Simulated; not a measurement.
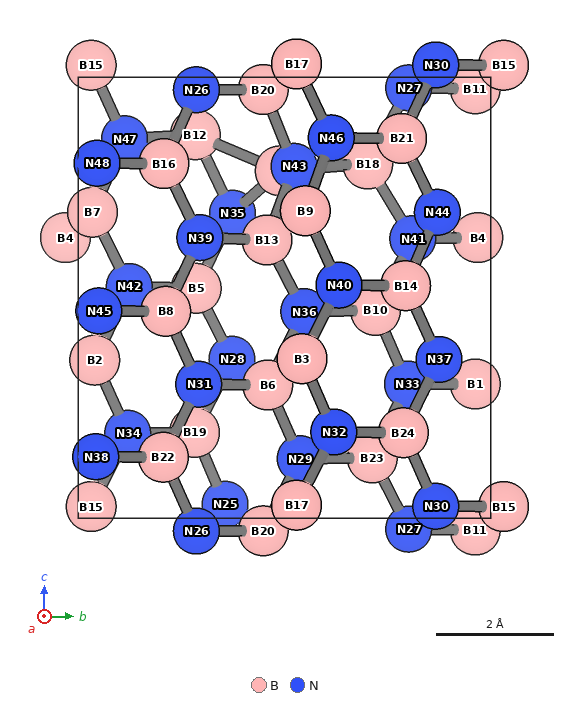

Figure 1. The structure as given in the input (ball-and-stick view of the cell of the calculation, along the a axis; atoms are numbered from 1 in the order of the input). Near neighbours in the crystal (not all of them lie inside the picture): B has 3 N at 1.42 to 1.50 Å; B has 1 B at 1.60 to 1.75 Å and 3 N at 1.45 to 1.62 Å; N has 3 B at 1.42 to 1.49 Å; N has 4 B at 1.46 to 1.62 Å; B has 2 B at 1.60 to 1.75 Å and 2 N at 1.56 to 1.58 Å.

Run report: B25N24 (charge +1), single-point calculation (part 1 of 2)

- system: B25N24 (defect cell, 49 atoms in the cell, total charge +1)
- method: DFT PBE, scalar-relativistic, plane waves, PAW, spin-polarised

The structure derives from a Materials Project entry. Figures and captions count atoms from 1; the log counts them from 0 in places.

### Log
```
Engine: dft, aarch64-unknown-linux-gnu
Pseudopotentials: kind: paw
Pseudopotential: B, paw, valence charge 3, recommended cutoff 420 eV (normal), B.paw
Pseudopotential: N, paw, valence charge 5, recommended cutoff 420 eV (normal), N.paw
Functional definition: PBE
  parameter kappa = 0.804
  parameter beta = 0.06672455060314922
  exchange = pbe_x(kappa = kappa, mu = beta*pi^2/3)
  correlation = pbe_c(beta = beta)
Crystal: 49 atoms, lattice volume = 395.934 Å³
Basis set: ecut = 420 eV, 7771 PW (Γ), exchange–correlation on 100×100×108 points (8 copies of the dense FFT grid, shifted against one another)
Bands: 147, of which v1, the nominal top of the filled ones, is band 97 counted from 1 (96 counted from 0)
Symmetry: 1 space group operations
Space group: P1 (ITA 1), of the structure as read, at distance tolerance 7.3e-5 Å
Magnetic group: BNS 1.1 (UNI 1), of the structure as read, at distance tolerance 7.3e-5 Å
k-points: 8
Non-local potential: B, projectors of the file, l = 0: 2, l = 1: 2, l = 2: 1
Non-local potential: N, projectors of the file, l = 0: 2, l = 1: 2, l = 2: 1
PAW form: soft (Blöchl's): semilocal exchange-correlation on the pseudo side does not see the compensation charge
PAW one-centre angular grid: B, 110 points (default); XC on 64 Gauss nodes
PAW one-centre angular grid: N, 110 points (default); XC on 64 Gauss nodes
Initial density: superposition of atomic densities (chi_scale 0.1, normalization cell, long waves kept (reshape's long-wave potential 0.15 eV rms))
Starting moments: Σ|m| = 1.06 μB on 7 of 49 sites
Initial wavefunctions: pseudopotential atomic-orbital guess
Functional: x = pbe(κ = 0.804, μ = 0.2195149727645171), c = pbe(β = 0.06672455060314922)
SCF iter   1: F=—  HF=-13206.217816 eV  |F-HF|=—  |Δ(HF+E_count)|=         —  Δρ=7.84e-2 (↑7.67e-2 ↓7.84e-2)  dr2=9.22e1  dr2_m=7.44e-2  M=0.000 μB ∫|m|=0.136 μB  β_m=0.30  ethr=3.10e-3  ⟨swp⟩=6.0  Hψ=10656  notcnv=0  defer=134
preconditioner: auto → Resta (q_TF=auto, 2.422 Å⁻¹)  ε∞=3.4  [insulator: Δε(μ)=1.388 eV  Ē_g=16.898 eV  σ=0.050 eV  W_gap=1.00  n_scr=94 (ndim 8)  ℏωp=26.0 eV  f_vac=0.000  D(μ)=0.00/eV (n_scr^D=0)  ε∞_Penn≈3.4]
spin=Collinear: Resta preconditioning applied to the charge; magnetization (m = ρ↑ − ρ↓) channel mixes plain (no charge-response kernel on spin).
SCF iter   2: F=—  HF=-13184.899284 eV  |F-HF|=—  |Δ(HF+E_count)|=    2.13e1  Δρ=4.55e-2 (↑4.44e-2 ↓4.55e-2)  dr2=3.07e1  dr2_m=3.75e-2  M=0.000 μB ∫|m|=0.119 μB  β_m=0.30  ethr=3.10e-3  ⟨swp⟩=3.0  Hψ=4363  notcnv=0  defer=697
SCF iter   3: F=—  HF=-13175.321019 eV  |F-HF|=—  |Δ(HF+E_count)|=    9.58e0  Δρ=2.09e-2 (↑2.06e-2 ↓2.09e-2)  dr2=4.74e0  dr2_m=1.92e-2  M=0.000 μB ∫|m|=0.108 μB  β_m=0.30  ethr=3.10e-3  ⟨swp⟩=3.5  Hψ=3399  notcnv=0  defer=697
SCF iter   4: F=—  HF=-13173.856805 eV  |F-HF|=—  |Δ(HF+E_count)|=    1.46e0  Δρ=4.24e-3 (↑4.24e-3 ↓3.87e-3)  dr2=1.94e-1  dr2_m=9.98e-3  M=0.000 μB ∫|m|=0.079 μB  β_m=0.30  ethr=2.44e-3  ⟨swp⟩=3.2  Hψ=4392  notcnv=0  defer=691
SCF iter   5: F=—  HF=-13173.877952 eV  |F-HF|=—  |Δ(HF+E_count)|=   2.11e-2  Δρ=2.97e-3 (↑2.97e-3 ↓2.76e-3)  dr2=7.61e-2  dr2_m=5.28e-3  M=0.000 μB ∫|m|=0.063 μB  β_m=0.30  ethr=1.00e-4  ⟨swp⟩=2.0  Hψ=1717  notcnv=0  defer=691
SCF iter   6: F=—  HF=-13173.914785 eV  |F-HF|=—  |Δ(HF+E_count)|=   3.68e-2  Δρ=1.48e-3 (↑1.42e-3 ↓1.48e-3)  dr2=1.30e-2  dr2_m=2.80e-3  M=0.000 μB ∫|m|=0.051 μB  β_m=0.30  ethr=3.92e-5  ⟨swp⟩=2.1  Hψ=2937  notcnv=0  defer=691
SCF iter   7: F=—  HF=-13173.927503 eV  |F-HF|=—  |Δ(HF+E_count)|=   1.27e-2  Δρ=7.88e-4 (↑7.23e-4 ↓7.88e-4)  dr2=1.98e-3  dr2_m=1.50e-3  M=0.000 μB ∫|m|=0.041 μB  β_m=0.30  ethr=6.71e-6  ⟨swp⟩=2.0  Hψ=2832  notcnv=0  defer=691
Mixer restart at iter 7: flushing history
spin-set hold released at iteration 7 (site moments contracting): the magnetisation degrees of freedom join the quasi-Newton model from the next iteration; the mixer history was flushed
SCF iter   8: F=—  HF=-13173.928606 eV  |F-HF|=—  |Δ(HF+E_count)|=   1.10e-3  Δρ=5.64e-4 (↑5.27e-4 ↓5.64e-4)  dr2=8.74e-4  dr2_m=8.11e-4  M=0.000 μB ∫|m|=0.034 μB  β_m=0.64  ethr=1.02e-6  ⟨swp⟩=2.9  Hψ=2922  notcnv=0  defer=691
SCF iter   9: F=—  HF=-13173.930459 eV  |F-HF|=—  |Δ(HF+E_count)|=   1.85e-3  Δρ=1.23e-4 (↑1.23e-4 ↓1.08e-4)  dr2=1.38e-4  dr2_m=2.09e-5  M=0.000 μB ∫|m|=0.016 μB  β_m=0.65  ethr=4.50e-7  ⟨swp⟩=2.0  Hψ=3213  notcnv=0  defer=691
SCF iter  10: F=—  HF=-13173.930566 eV  |F-HF|=—  |Δ(HF+E_count)|=   1.07e-4  Δρ=4.35e-5 (↑3.70e-5 ↓4.35e-5)  dr2=1.99e-5  dr2_m=2.42e-6  M=0.000 μB ∫|m|=0.012 μB  β_m=0.70  ethr=7.09e-8  ⟨swp⟩=2.0  Hψ=3205  notcnv=0  defer=691
SCF iter  11: F=—  HF=-13173.931078 eV  |F-HF|=—  |Δ(HF+E_count)|=   5.12e-4  Δρ=1.93e-5 (↑1.93e-5 ↓1.81e-5)  dr2=2.35e-6  dr2_m=7.76e-7  M=0.000 μB ∫|m|=0.010 μB  β_m=0.79  ethr=1.03e-8  ⟨swp⟩=2.0  Hψ=3813  notcnv=0  defer=691
SCF iter  12: F=—  HF=-13173.931081 eV  |F-HF|=—  |Δ(HF+E_count)|=   3.11e-6  Δρ=9.65e-6 (↑9.65e-6 ↓8.69e-6)  dr2=3.40e-7  dr2_m=2.47e-7  M=0.000 μB ∫|m|=0.008 μB  β_m=0.81  ethr=1.21e-9  ⟨swp⟩=2.0  Hψ=3213  notcnv=0  defer=691
SCF iter  13: F=—  HF=-13173.931082 eV  |F-HF|=—  |Δ(HF+E_count)|=   6.52e-7  Δρ=7.36e-6 (↑6.68e-6 ↓7.36e-6)  dr2=2.56e-8  dr2_m=1.75e-7  M=0.000 μB ∫|m|=0.007 μB  β_m=0.91  ethr=5.15e-11  ⟨swp⟩=17.4  Hψ=17091  notcnv=0
SCF iter  14: F=—  HF=-13173.931082 eV  |F-HF|=—  |Δ(HF+E_count)|=   6.16e-7  Δρ=6.24e-6 (↑6.24e-6 ↓5.64e-6)  dr2=1.43e-8  dr2_m=1.26e-7  M=0.000 μB ∫|m|=0.006 μB  β_m=0.95  ethr=1.32e-11  ⟨swp⟩=5.1  Hψ=8348  notcnv=0
SCF iter  15: F=—  HF=-13173.931084 eV  |F-HF|=—  |Δ(HF+E_count)|=   1.40e-6  Δρ=3.16e-6 (↑2.91e-6 ↓3.16e-6)  dr2=3.70e-8  dr2_m=2.46e-8  M=0.000 μB ∫|m|=0.003 μB  β_m=0.98  ethr=7.38e-12  ⟨swp⟩=7.0  Hψ=9432  notcnv=0
SCF iter  16: F=—  HF=-13173.931084 eV  |F-HF|=—  |Δ(HF+E_count)|=   2.56e-7  Δρ=1.67e-6 (↑1.55e-6 ↓1.67e-6)  dr2=2.46e-8  dr2_m=3.73e-9  M=0.000 μB ∫|m|=0.001 μB  β_m=0.89  ethr=7.38e-12  ⟨swp⟩=6.0  Hψ=8779  notcnv=0
SCF iter  17: F=—  HF=-13173.931084 eV  |F-HF|=—  |Δ(HF+E_count)|=   1.36e-8  Δρ=6.04e-7 (↑6.04e-7 ↓5.41e-7)  dr2=9.29e-10  dr2_m=9.79e-10  M=0.000 μB ∫|m|=0.000 μB  β_m=0.95  ethr=7.38e-12  ⟨swp⟩=4.4  Hψ=6175  notcnv=0
SCF iter  18: F=-13173.931084 eV  HF=-13173.931084 eV  |F-HF|=5.46e-11  |Δ(HF+E_count)|=   3.09e-9  Δρ=1.78e-7 (↑1.78e-7 ↓1.67e-7)  dr2=1.80e-10  dr2_m=6.78e-11  M=0.000 μB ∫|m|=0.000 μB  ethr=1.00e-12  ⟨swp⟩=3.6  Hψ=5939  notcnv=0
SCF 1 converged in 18 iterations: F = -13173.931084 eV  dr2 = 1.80e-10
  greatest PAW one-centre occupation: 0.803 electrons in one spin orbital (limit 2), on the N atom at site 24 (counted from 0), in its partial waves of l = 0
```

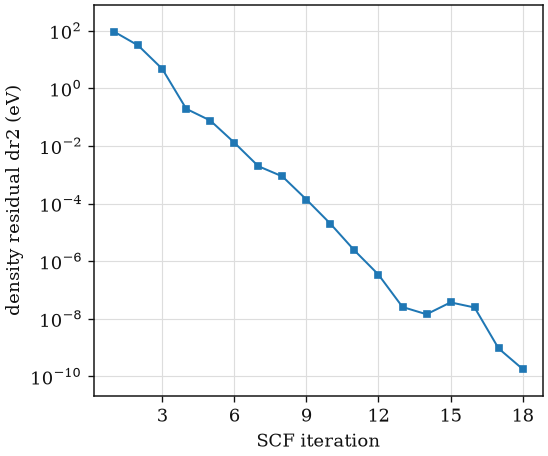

Figure 2. Convergence of the self-consistent field: density residual dr2 against the SCF iteration. The residual comes down, with one marked jump up, by a factor of about 2.5, at step 15.

```
WARN: the starting moments were not kept: the SCF closed with an absolute magnetisation of 4.0e-5 μB, where they sum to 1.06 μB in size (7 sites). That is at most 0.1 of that sum. Measured as dr2_m measures the in/out step, that magnetisation stands 1.4e-10 eV from none, at or under the dr2_threshold of 1.0e-7 eV: it is no larger than a step whose dr2_m would equal this threshold. The system may hold no moment; this SCF shows only that its start led to no more than that. To try another start: raise the starting moments (crystal.atoms[].spin, magnetization.per_species, magnetization.initial_magnetization, or on a non-collinear deck that types none of these the spinor_matrix: blocks that start its atoms; where the total moment is fixed, keep their sum and leave initial_magnetization as it is; typed ones take the place of any that the run laid by itself, positive ones on a crystal's lanthanoids without a Hubbard term where scf.initial_density.shell_occupations: [] is typed) or, if the notice of its spin-set hold's release reads "site moments contracting" or "site moments show no strong build", lengthen the hold (scf.mixing.spin_hold: { on: { confirm: 4 } }). Each may lead to a state that holds a moment. A second SCF, from the converged charge density, with the starting moments and any scf.initial_density.shell_occupations laid on it anew, would have followed, and was not run: the deck does not ask for one (magnetization.retry_lost_moments is false, the default). To let it run, set magnetization.retry_lost_moments: true and run the deck again, where that key's refused combinations let it; where memory then withholds it, that run's warning says so.
SCF converged after 18 iterations
Magnetization: 0.0000 μB (97.0000 up, 97.0000 down)
Absolute magnetization: 0.0000 μB (∫|ρ↑−ρ↓|, with the PAW one-centre terms)
Spin contamination: 0.0000 ħ² per cell (⟨S²⟩ above its minimum at these occupations)
Per-site moments (μB) at R_I (Å): [(-9.057995059654912e-8, 0.5955001048715722), (-8.897112905495828e-8, 0.5953986331962665), (2.054062204131319e-8, 0.597549571914485), (-1.540366233341519e-7, 0.5882330798644043), (6.435478860673045e-8, 0.5875106337575393), (-3.371186069807089e-8, 0.5971320248898336), (-1.7226193885797373e-7, 0.5950035231207035), (-3.823543493610453e-8, 0.592659282653742), (-2.1832355219990412e-7, 0.5977797383304922), (-2.0573218421876618e-7, 0.5905985074045612), (-2.749884533750271e-8, 0.5876194217419333), (-1.0928297532388912e-6, 0.5975988651980906), (6.74491226042922e-8, 0.5905154625997258), (-4.7176067260780095e-9, 0.5964212102165273), (-1.7299257846325997e-7, 0.5945909143449478), (-5.863892493575249e-8, 0.5915409001287663), (-9.101085031771649e-8, 0.5956934491040121), (-5.83603108545862e-7, 0.6117143374717007), (-1.4609277219556728e-7, 0.5936377476743734), (-1.2296831896300535e-7, 0.5911999965259778), (-6.294088423493238e-8, 0.5941769561294906), (-5.50019652133636e-8, 0.5933791884672922), (-8.934973200073231e-8, 0.5872616547529743), (-2.886950499106892e-9, 0.595778504087428), (1.627885876454009e-6, 0.5936377476743734), (1.3819111942379288e-7, 0.5911999965259778), (8.670732220243306e-7, 0.5872616547529743), (2.418322113223368e-7, 0.5902111150886646), (-3.208246159250935e-8, 0.595145831741125), (1.532178889396346e-7, 0.5945909143449478), (1.6411189809804479e-7, 0.59636949093332), (1.9844492164058212e-7, 0.5956934491040121), (3.5091343167791315e-7, 0.5951487476816387), (5.083474605739193e-7, 0.5976519534016279), (3.390418569684649e-7, 0.6094468237955334), (3.672600686284136e-7, 0.5936651664364013), (8.703938734555386e-8, 0.5953986331962665), (1.8659762838706842e-7, 0.5933791884672922), (1.759339673925426e-7, 0.5905154625997258), (3.665469569338918e-8, 0.5977797383304922), (-3.4023613995659603e-7, 0.5882330798644043), (2.832912233084851e-7, 0.5875106337575393), (6.764094299462673e-7, 0.6016861276797257), (1.689742617056059e-7, 0.5953974623122905), (9.071936784345893e-8, 0.592659282653742), (-2.2856094782686133e-7, 0.5941769561294906), (6.732066015568776e-7, 0.5948234337170465), (1.8088214142489182e-7, 0.5915409001287663), (-1.7494092405633324e-7, 0.6437268395551262)]
Free energy (F): -13173.931084 eV
Harris-Foulkes:  -13173.931084 eV  (|F-HF|=5.46e-11)
Internal energy: -13173.931084 eV  (E = F + TS)
E sigma→0 (E₀):  -13173.931084 eV
Entropy (-TS):   -0.000000 eV (-0.000 meV/atom)
Fermi energy:    7.455719 eV
--- Per-component energies (eV) ---
  E_band       = -231.241540
  E_kinetic    = 4441.337918
  E_local      = -7199.311896  (includes V_loc(G=0)·N_el)
  E_nonlocal   = 1397.335369
  E_hartree    = 2226.950987
  E_xc         = -2238.295374
  E_vxc        = -2775.569393  (∫ρ·V_xc dr)
  E_paw        = -5040.443869  (= ΣΔE_a)
  E_vpaw       = -548.937701  (= ΣTr[D̂ρ^β])
  E_aug_tail   = 0.002396  (compensation charges beyond the density's cutoff)
  E_ewald      = -6761.506615
  E_smearing   = -0.000000  (= −TS)
  E_closure    = 0.000000  (closes the sum)
  E_deformation_potential = 15.221064  (in the stress; not in F)
  Σ components = -13173.931084   (vs F -13173.931084, Δ=0.00e0)
--- Forces (eV/Å), atoms counted from 1 ---
  atom   1  B      0.05267920     0.02752739    -0.01291809
  atom   2  B     -0.21948657     0.18958681     0.03142263
  atom   3  B      0.16032708    -0.06151595     0.00224505
  atom   4  B      0.27865991    -0.21033347    -0.10106235
  atom   5  B     -0.80324055    -0.12644384     0.00685789
  atom   6  B     -0.19192945     0.09746338     0.01486726
  atom   7  B     -0.77329173    -0.40601345     0.09655130
  atom   8  B     -0.07679952    -0.07276903    -0.00827768
  atom   9  B      0.66259404    -0.42571170    -0.33935540
  atom  10  B     -0.23970270    -0.22719435    -0.00937152
  atom  11  B      0.10668433    -0.12440394    -0.06591392
  atom  12  B     -0.93326407     1.25845392    -3.09921326
  atom  13  B     -0.80016807    -0.29239001     0.04408684
  atom  14  B      0.02252103    -0.13016516     0.00451835
  atom  15  B     -0.08668553     0.74676101    -0.03381112
  atom  16  B     -0.02038936    -0.03256422    -0.04115133
  atom  17  B      1.03312035    -0.58200420     0.10085249
  atom  18  B      0.68760831     0.06861200     0.52873731
  atom  19  B     -0.15847244     1.18973580     0.14576251
  atom  20  B      0.07558790     0.72253368     0.37679761
  atom  21  B      0.15244767    -0.03548509     0.06239265
  atom  22  B      0.08106091     0.09403190    -0.11401787
  atom  23  B      0.06449235     0.15034915     0.04029444
  atom  24  B      0.11621247    -0.01502862     0.00618920
  atom  25  N     -1.52946054    -1.13488416     1.20007876
  atom  26  N      0.06976544    -0.18822698     0.02805657
  atom  27  N     -0.27777451    -0.10070651    -0.00160356
  atom  28  N     -0.08277816    -0.02325939    -0.05399152
  atom  29  N     -0.10646150    -0.22375120    -0.10421396
  atom  30  N      0.07244187    -0.16882604    -0.01331981
  atom  31  N      0.08180795    -0.02993048     0.00548291
  atom  32  N     -0.38987667    -0.04720479    -0.04969073
  atom  33  N     -0.03009228     0.06465683     0.04592083
  atom  34  N      0.19160928    -0.48478987    -0.04417014
  atom  35  N      0.50187612     0.96063217     1.11681297
  atom  36  N      0.20631653     0.25382213    -0.03785628
  atom  37  N      0.05831530    -0.02932891    -0.01565501
  atom  38  N      0.00525021    -0.05826179     0.16123530
  atom  39  N      0.26785608     0.01654427     0.00971805
  atom  40  N     -0.20259338     0.23675473     0.01637404
  atom  41  N     -0.08532374     0.53818241    -0.29605408
  atom  42  N      0.35020697     0.11479215    -0.04554962
  atom  43  N      0.52214052     0.09671271    -1.22972969
  atom  44  N      0.21910720     0.01822017    -0.05550377
  atom  45  N     -0.00339742     0.12078435     0.04134947
  atom  46  N     -0.32793608     0.18883012     0.04679772
  atom  47  N      1.36901164    -0.58053540     0.37437965
  atom  48  N     -0.07833220     0.06314567     0.10322335
  atom  49  B      0.00775580    -1.40640880     1.16142557
  max |Σ_I F_I| component: 4.64e-6 eV/Å
--- Band table (eV; the first three rows and the last of 16) ---
```

Time and hardware: the run behind this (49 atoms in its input) needed 3.2 min of wall time on 4 threads of Arm Neoverse V1, with a peak memory of 1.8 GiB. Launch command: `dft run input.yaml --threads 4 --pin off --max-ram 10240MiB --backend cpu --events-out ev --progress --plain --runs-dir out`. The host was shared with other jobs. The program was a development build.
